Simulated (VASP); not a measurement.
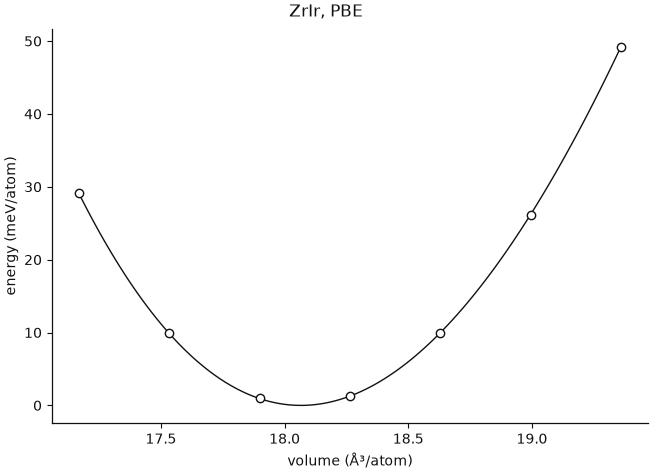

Plotted: energy against volume for ZrIr, space group Pm-3m (No. 221).

Cell as given: a = 3.318 Å, b = 3.318 Å, c = 3.318 Å, α = 90.00°, β = 90.00°, γ = 90.00°; 2 atoms.

Computed with VASP 6.6.1: plane-wave DFT, no spin polarisation; energies at scaled volumes of the given cell, shape and fractions fixed, counted from the fit's minimum, third-order Birch-Murnaghan fit. Level: PBE.

k mesh 8×8×8; occupations Fermi–Dirac; smearing width 0.05 eV; potentials VASP PAW PBE potentials, recommended; wave cutoff 520 eV.

This calculation gives: equilibrium volume 18.07 Å³/atom and bulk modulus 192 GPa.

Now Ir is replaced by Pt on all its sites, which gives ZrPt in the same structure. How do these quantities change?

The equilibrium volume rises from 18.07 to 18.90 Å³/atom (+4.6 %) and the bulk modulus falls from 192 to 167 GPa (−13 %).

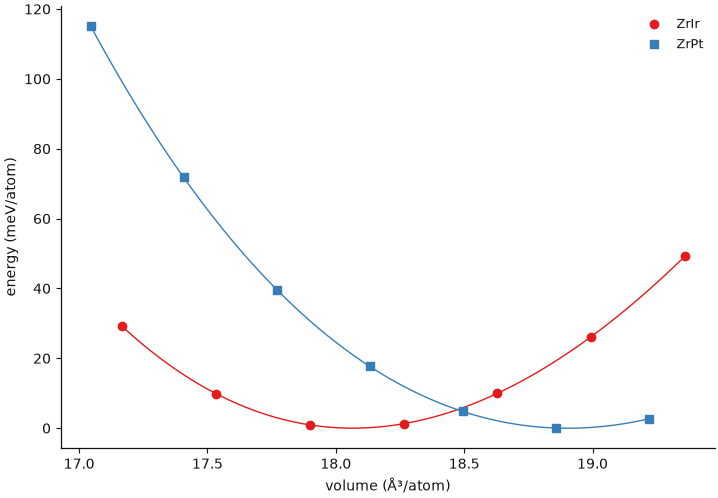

The two results together.

For ZrPt, limits of the calculation: spin-orbit coupling left out, heavy elements.

V0 and the bulk modulus come from third-order Birch–Murnaghan fits.

Wall time of the runs with 2 atoms in the input: PBE equation of state (14 runs), 10 s to 2.4 min each; PBE single point (2 runs), 18 to 22 s each. They ran on one MPI rank of Intel Xeon Platinum 8488C (Sapphire Rapids). Launch command: `mpirun -np 1 vasp_std > vasp.out`. Each time covers all that its run computed. The hosts were shared with other jobs.
